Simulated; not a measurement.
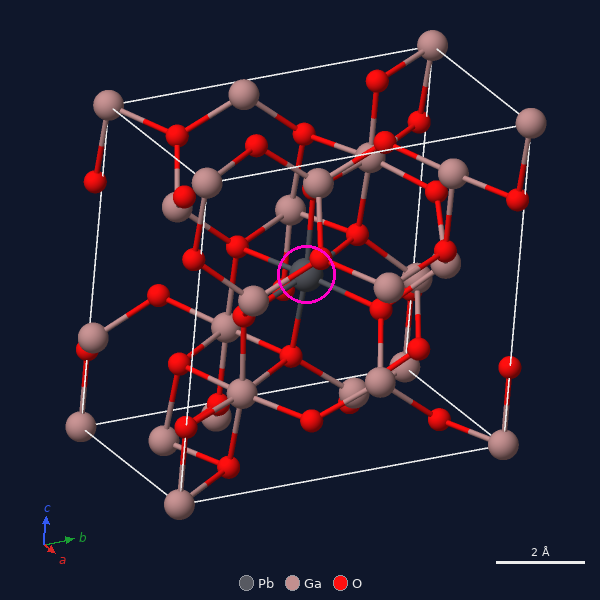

The crystal in a ball-and-stick representation, seen slightly off an axis. Atoms at the boundary of the supercell (the box) are drawn once for each face, edge or corner they touch. The host is Ga2O3, in a cell of 40 sites, and the cell carries a charge of +1. A ring marks the defect's site.

Q: How does this supercell depart from the perfect host?

A: Lead on a gallium site (a substitutional impurity). It is bonded to six O in a distorted octahedral arrangement at about 2.1 to 2.2 Å.

The atoms were relaxed in the host's cell with DFT PBEsol, scalar-relativistic, plane waves, PAW.

Cost: the PBEsol relaxation behind this (40 atoms in its input) took 52 s (wall time) on 8 threads of Arm Neoverse V2, with a peak memory of 2.1 GiB. The machine was shared with other jobs. The program was a development build.
